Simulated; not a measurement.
## HfN: 7 runs along one coordinate

System: HfN (2 atoms in the cell).
Method: DFT LDA, scalar-relativistic, plane waves, PAW, no spin polarisation.

The 7 runs differ only in the geometry, by a strain of the cell at fixed fractional positions. Against run 4, the strain is εxx = −0.93 η and εyy = η. The structure derives from a Materials Project entry.

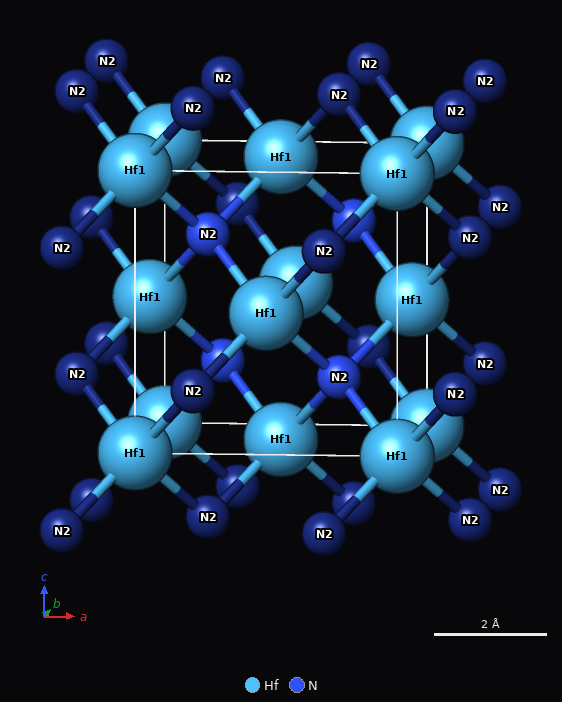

Figure 1. The structure of run 4 (ball-and-stick view of the cell 4 times as large as that of the calculation, set on its symmetry axes, seen at an oblique angle; neighbours outside the cell are drawn fainter; atoms are numbered from 1 in the order of the input).

### Input of run 4
```yaml
crystal:
  lattice:
    - [0.0, 2.362766175, 2.454822]
    - [2.546877825, 0.0, 2.454822]
    - [2.546877825, 2.362766175, 0.0]
  atoms:
    - { symbol: Hf, position: [0.0, 0.0, 0.0] }
    - { symbol: "N", position: [0.75, 0.75, 0.75] }
basis:
  ecutwfc: 420
kpoints:
  mp_grid: { grid: [16, 16, 16] }
hamiltonian:
  xc: lda
scf:
  occupations: { method: gaussian, width: 0.15 }
output:
  forces: true
  stress: true
  eigenvalues: true
```

Command:
```bash
dft run input.yaml --threads 1 --pin off --max-ram 2560MiB --backend cpu --events-out ev --progress --plain --runs-dir out
```

Lattice vectors (Å) and fractional positions of run 4:
```
   0.000000    2.362766    2.454822
   2.546878    0.000000    2.454822
   2.546878    2.362766    0.000000
Hf  0.000000  0.000000  0.000000
N   0.750000  0.750000  0.750000
```

Run 2 differs from it as follows:
```diff
-    - [0.0, 2.362766175, 2.454822]
-    - [2.546877825, 0.0, 2.454822]
-    - [2.546877825, 2.362766175, 0.0]
+    - [0.0, 2.27071035, 2.454822]
+    - [2.63893365, 0.0, 2.454822]
+    - [2.63893365, 2.27071035, 0.0]
```

### Results, with one run withheld

| run | strain parameter η (%) | free energy per atom, from the lowest run given (meV) | pressure (GPa) |
| --- | --- | --- | --- |
| 1 | −5.1948 | 95.67 | −9.46 |
| 2 | −3.8961 | ? | ? |
| 3 | −2.5974 | 49.41 | −9.51 |
| 4 | 0.0000 | 16.79 | −9.57 |
| 5 | 1.2987 | 6.35 | −9.59 |
| 6 | 2.5974 | 0.00 | −9.61 |
| 7 | 9.0909 | 31.21 | −9.54 |

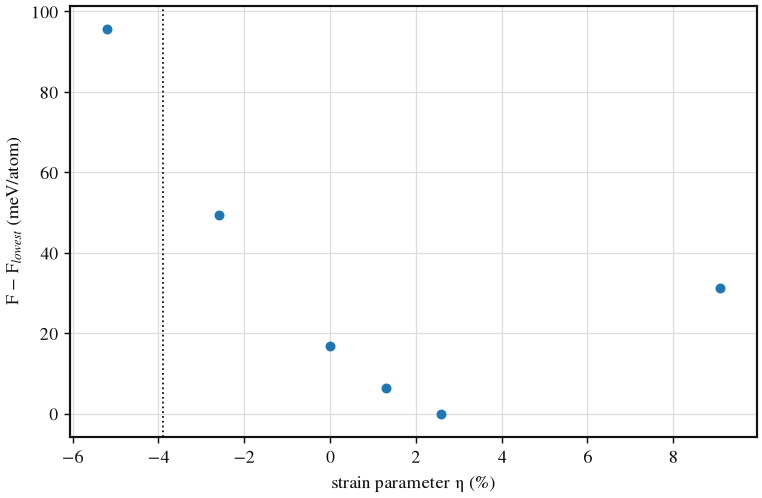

Figure 2. Free energy per atom of the runs given; the dotted line marks run 2.

What should run 2 give?

A cubic polynomial in the coordinate, fitted to the 6 runs given, misses them by at most 0.15 meV per atom. With x = η − 0.8658, it reads F = 9.5011 − 7.5983 x + 1.1576 x² + 0.010598 x³ (meV per atom). At run 2 it gives 70.79 meV per atom, and the run itself gives 71.05. The fit has its minimum at η = 4.0118 %.

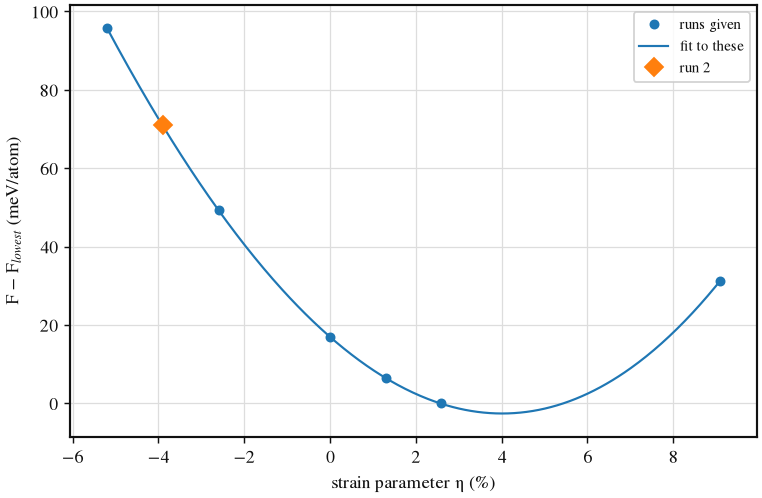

Figure 3. The fit and the withheld run.

### Output, shortened to warnings, some set-up lines, iterations and results (run 2)
```
Basis set: ecut = 420 eV, 579 PW (Γ)
Symmetry: 4 space group operations
k-points: 621 of 4096 (time reversal used)
Initial density: superposition of atomic densities (neutral atoms: chi_scale 0, normalization atom), corrected by the library's trained network
[...]
SCF iter   1: F=—  HF=-15853.721342 eV  |F-HF|=—  |Δ(HF+E_count)|=         —  Δρ=1.63e-2  dr2=8.94e-2  ethr=1.77e-3  ⟨swp⟩=4.4  Hψ=48209  notcnv=0
SCF iter   2: F=—  HF=-15853.701663 eV  |F-HF|=—  |Δ(HF+E_count)|=   1.97e-2  Δρ=4.35e-3  dr2=4.05e-3  ethr=2.88e-4  ⟨swp⟩=1.3  Hψ=17668  notcnv=0  defer=31
SCF iter   3: F=—  HF=-15853.701045 eV  |F-HF|=—  |Δ(HF+E_count)|=   6.17e-4  Δρ=2.33e-3  dr2=1.16e-3  ethr=1.31e-5  ⟨swp⟩=2.0  Hψ=17754  notcnv=0  defer=31
SCF iter   4: F=—  HF=-15853.700843 eV  |F-HF|=—  |Δ(HF+E_count)|=   2.02e-4  Δρ=1.18e-3  dr2=3.21e-4  ethr=3.73e-6  ⟨swp⟩=2.5  Hψ=22744  notcnv=0  defer=31
SCF iter   5: F=—  HF=-15853.700778 eV  |F-HF|=—  |Δ(HF+E_count)|=   6.56e-5  Δρ=3.50e-4  dr2=3.70e-5  ethr=1.04e-6  ⟨swp⟩=2.2  Hψ=19046  notcnv=0  defer=31
SCF iter   6: F=—  HF=-15853.700775 eV  |F-HF|=—  |Δ(HF+E_count)|=   2.27e-6  Δρ=1.08e-4  dr2=2.64e-6  ethr=1.19e-7  ⟨swp⟩=2.5  Hψ=22314  notcnv=0  defer=31
SCF iter   7: F=—  HF=-15853.700773 eV  |F-HF|=—  |Δ(HF+E_count)|=   2.44e-6  Δρ=2.58e-5  dr2=1.85e-7  ethr=8.50e-9  ⟨swp⟩=2.6  Hψ=23560  notcnv=0  defer=31
SCF iter   8: F=-15853.700773 eV  HF=-15853.700773 eV  |F-HF|=2.69e-10  |Δ(HF+E_count)|=   2.56e-7  Δρ=5.05e-6  dr2=7.34e-9  ethr=3.23e-10  ⟨swp⟩=6.1  Hψ=51710  notcnv=0
SCF 1 converged in 8 iterations: F = -15853.700773 eV  dr2 = 7.34e-9
SCF converged after 8 iterations
Free energy (F): -15853.700773 eV
Harris-Foulkes:  -15853.700773 eV  (|F-HF|=2.69e-10)
Internal energy: -15853.692579 eV  (E = F + TS)
E sigma→0 (E₀):  -15853.696676 eV
Entropy (-TS):   -0.008194 eV (-4.097 meV/atom)
Fermi energy:    17.623345 eV
--- Per-component energies (eV) ---
  E_band       = -2.065861
  E_kinetic    = 553.063396
  E_local      = -5639.274433  (includes V_loc(G=0)·N_el)
  E_nonlocal   = -1185.185571
  E_hartree    = 2608.261784
  E_xc         = -356.525705
  E_vxc        = -341.976891  (∫ρ·V_xc dr)
  E_paw        = -6803.742129  (= ΣΔE_a)
  E_vpaw       = 1394.784645  (= ΣTr[D̂ρ^β])
  E_aug_tail   = 0.000088  (compensation charges beyond the density's cutoff)
  E_ewald      = -5032.827296
  E_core_change = 2.537287  (= ΣΔE_core)
  E_smearing   = -0.008194  (= −TS)
  E_closure    = 0.000000  (closes the sum)
  Σ components = -15853.700773   (vs F -15853.700773, Δ=0.00e0)
--- Forces (eV/Å), atoms counted from 1 ---
  atom   1  Hf    -0.00000000     0.00000000     0.00000000
  atom   2  N      0.00000000    -0.00000000     0.00000000
  max |Σ_I F_I| component: 0.00e0 eV/Å
--- Stress (GPa, compression-positive) ---
      -21.315627       0.000000      -0.000000
        0.000000       0.383439      -0.000000
       -0.000000      -0.000000      -7.517758
  P = ⅓ Tr σ = -9.4833 GPa (-94.833 kbar)
```

Notes: Spin–orbit coupling is left out, which matters for Hf. The cell holds an odd number of electrons but the run has no spin polarisation.

Time and hardware: 7 timed runs behind this (LDA single point; inputs of 2 atoms) took 34 to 44 s of wall time each (median 37 s), on one thread of Intel Xeon at 2.7 GHz. The hosts were shared, so the times are rough. The program was a development build.
